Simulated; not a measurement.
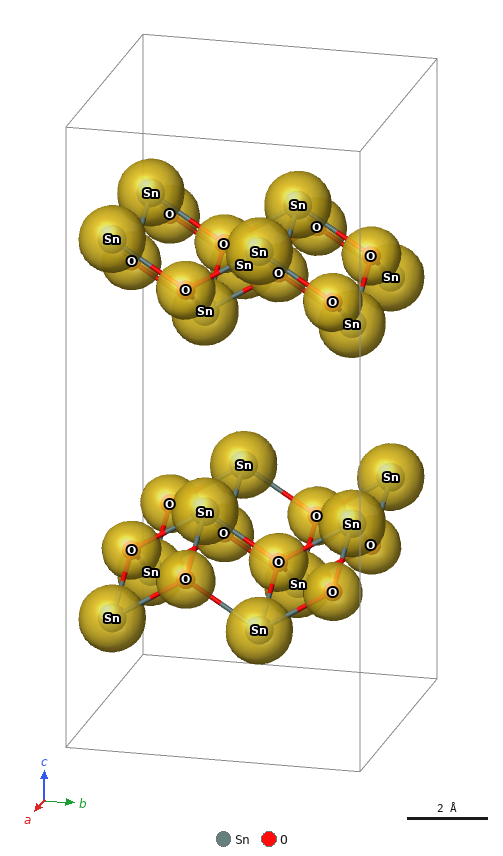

The picture shows: SnO (slab). Isosurface of the valence electron density at 1 e/Å³ (yellow), seen at an oblique angle. Sticks mark near contacts.

A point of a scan over the structure, not its minimum; PAW files of the earlier set (soft_1).

All numbers below come from an electronic-structure code, DFT PBE+D3(BJ), scalar-relativistic, plane waves, PAW.

Core electrons are frozen (PAW), and the valence fields are smoothed inside the atomic spheres.

```
CELL_PARAMETERS angstrom
3.82016 0.00000 0.00000
0.00000 3.82016 0.00000
0.00000 0.00000 22.22608
ATOMIC_POSITIONS crystal
Sn 0.75000 0.25000 0.20246
O 0.25000 0.25000 0.25562
O 0.75000 0.75000 0.25562
Sn 0.25000 0.75000 0.30878
Sn 0.25000 0.75000 0.54724
O 0.75000 0.75000 0.60040
O 0.25000 0.25000 0.60040
Sn 0.75000 0.25000 0.65356
```

Question: How is the density connected at this value?

Answer: At this value the density breaks into separate islands; it holds about 70 % of the electrons treated as valence (semicore included). It bridges none of the near contacts. It is pinched off along the sampled Sn–O (2.25 Å) contacts. On the grid the lowest density along these lines, outside the cores, is 0.44 e/Å³ (Sn–O, 2.25 Å).

Question: Does the calculation make it a metal, or give it a gap?

Answer: It is gapped, with a Kohn–Sham gap of 2.8 eV at the computed k-points (the band edges may lie off the mesh, which would make the gap smaller).

Timing: the PBE+D3(BJ) single point behind this (8 atoms in its input) needed 5 s (wall time) on 2 threads of Intel Xeon 6975P-C (Granite Rapids), with a peak memory of 0.61 GiB. Launch command: `dft run input.yaml --threads 2 --pin off --max-ram 6144MiB --backend cpu --events-out ev --progress --plain --runs-dir out`. The host was shared, so the time is rough. The program was a development build.
